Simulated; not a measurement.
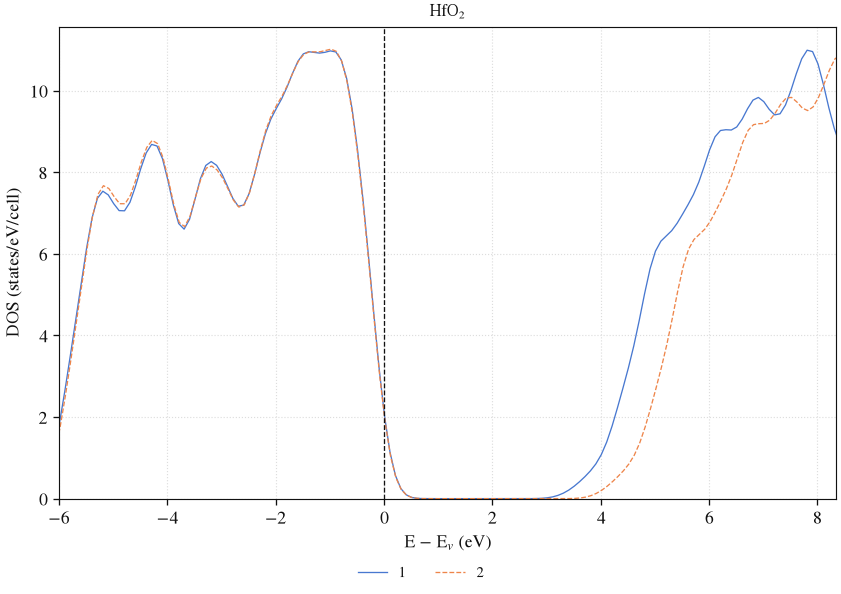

Total densities of states of HfO₂, space group Pnma, 12 atoms in the cell (a = 5.56 Å, b = 3.33 Å, c = 6.50 Å, α = 90.00°, β = 90.00°, γ = 90.00°), by two methods on the same cell. The DOS curves are built from the levels of the k mesh with Gaussians 0.55 eV wide, which also blur the band edges; ripples of that width can come from the mesh. Each is counted from its own valence-band top.

Which curve is which? The methods: r2SCAN, PBEsol.

Answer. 1 is PBEsol; 2 is r2SCAN. PBEsol gives a gap of 3.35 eV and r2SCAN gives a gap of 3.97 eV.

Settings. PBEsol: built-in PAW, no spin polarisation, no spin-orbit coupling, 5×8×4 k mesh, 420 eV cutoff, Fermi-Dirac smearing of 0.05 eV. r2SCAN: built-in PAW, no spin polarisation, no spin-orbit coupling, 5×8×4 k mesh, 500 eV cutoff, Fermi-Dirac smearing of 0.05 eV.

Gaps are the smallest over all k points computed. The cell is at −6 GPa in PBEsol and −3 GPa in r2SCAN. Spin-orbit coupling is left out, which matters for Hf. The PAW data sets were made with another functional. LDA, GGA and most meta-GGA functionals understate gaps. The usual form of HfO2 is monoclinic.

Wall-clock times with 12 atoms in the input: PBEsol band structure, 43 s; r2SCAN band structure, 47 s. They ran on 4 threads of Intel Xeon at 2.7 GHz. The times give a sense of scale, and aren't a controlled comparison. The hosts were shared, and the program was a development build.
